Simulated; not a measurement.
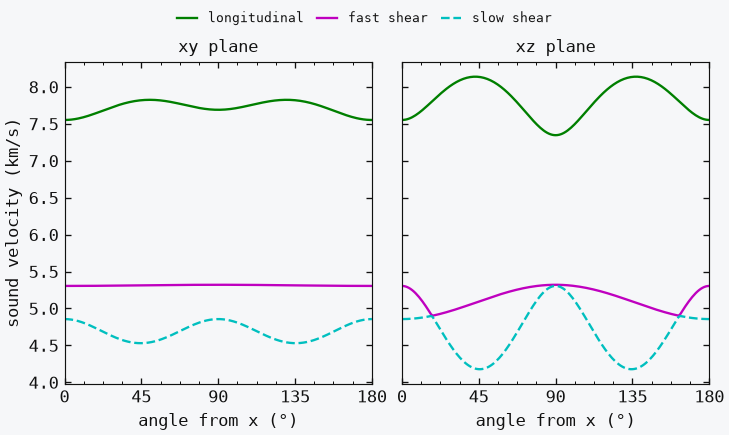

**Figure.** Sound velocities against the direction of travel in the xy and xz planes, from the elastic constants and the density for TiAl₂, space group Cmmm (No. 65).

Along x the longitudinal wave runs at 7.55 km/s and the transverse ones at 5.31 and 4.86 km/s; along y the longitudinal wave runs at 7.69 km/s and the transverse ones at 5.32 and 4.86 km/s; along z the longitudinal wave runs at 7.35 km/s and the transverse ones at 5.32 and 5.31 km/s; along x + y they run at 7.82, 5.31 and 4.53 km/s (density 3.62 g/cm³). Over all directions E runs from 157 to 225 GPa, a ratio of 1.43. E is 171 GPa along x, 183 GPa along y and 157 GPa along z, and 224 GPa along the body diagonal x + y + z. The Hill averages are K = 114 GPa and G = 84 GPa, Poisson's ratio 0.20; K/G = 1.36, below Pugh's empirical 1.75, a sign of brittle behaviour.

How it was computed, with an electronic-structure code: elastic stress-strain coefficients at zero temperature from small strains of the given cell, Voigt order xx yy zz yz xz xy, Cartesian axes of the cell vectors; plane waves with PAW datasets, Γ-centred k mesh. Level: PBEsol, no spin polarisation.

```csv
setting,value
wave cutoff,420 eV
k mesh,10×10×10
occupations,Fermi–Dirac
smearing width,0.15 eV
ions,relaxed
strain amplitude,0.005
```

Structure:
```yaml
crystal:
  lattice:
    - [1.95361, -6.03114, 0.00000]
    - [1.95361, 6.03114, 0.00000]
    - [0.00000, 0.00000, 3.96777]
  atoms:
    - { symbol: Ti, position: [0.65630, 0.34370, 0.00000] }
    - { symbol: Ti, position: [0.34370, 0.65630, 0.00000] }
    - { symbol: Al, position: [0.00000, 0.00000, 0.00000] }
    - { symbol: Al, position: [0.82714, 0.17286, 0.50000] }
    - { symbol: Al, position: [0.17286, 0.82714, 0.50000] }
    - { symbol: Al, position: [0.50000, 0.50000, 0.50000] }
```

Limits of the calculation: metal sensitive to the k mesh.
